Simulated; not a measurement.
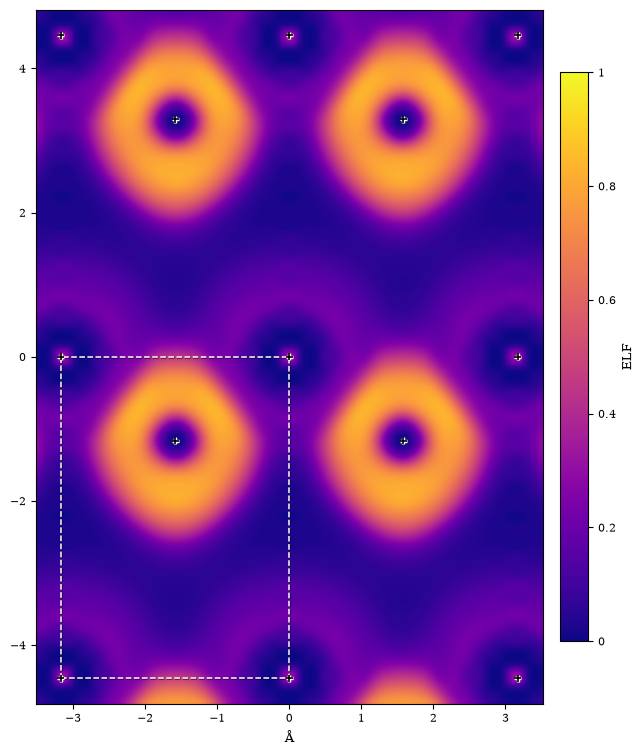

The ELF on a plane through atoms (crosses mark nuclei in the plane).

Level of theory: DFT PBE, scalar-relativistic, plane waves, PAW.

Candidates:
A. Ti, a = 2.90 Å, b = 4.69 Å, c = 8.13 Å, α = 90.00°, β = 90.00°, γ = 90.00°. Space group Amm2; a point of a scan over the structure, not its minimum; a structure from a database of computed crystals, not necessarily the ambient phase; changed on purpose from its base cell (mode 6 frozen in at -0.075 Å, equal normal strain along x, y and z +0.0250); computed pressure about −7 GPa in this cell; computed without spin polarisation; PAW files of the earlier set (soft_1).
B. AlGaN$_{2}$, a = 3.17 Å, b = 3.17 Å, c = 4.46 Å, α = 90.00°, β = 90.00°, γ = 90.00°. Space group P-4m2; a structure from a database of computed crystals, not necessarily the ambient phase; PAW files of the earlier set (soft_1).
C. AlP, a = 3.89 Å, b = 3.89 Å, c = 6.38 Å, α = 90.00°, β = 90.00°, γ = 120.00°. Space group P6₃mc; a structure from a database of computed crystals, not necessarily the ambient phase; PAW files of the earlier set (soft_1).

Q: Which candidate gave the map?

A: Candidate B: AlGaN$_{2}$ on the (010) plane of the conventional cell, which holds Ga and N. Ga–N (1.97 Å): the ELF peaks at about 0.85 in the valence shell of N, 0.7 Å from its nucleus, and is about 0.45 at the midpoint.

Wall time of the runs: PBE cell relaxation (2 runs, 4 atoms), 18 to 22 s each; PBE single point (3 atoms), 63 s. They ran on 2 threads of Arm Neoverse N1 or Intel Xeon Platinum 8488C (Sapphire Rapids). Launch command: `dft run input.yaml --threads 2 --pin off --max-ram 4096MiB --backend cpu --events-out ev --progress --plain --runs-dir out`. This isn't a like-for-like benchmark. The hosts were shared, so the times are rough. The program was a development build.
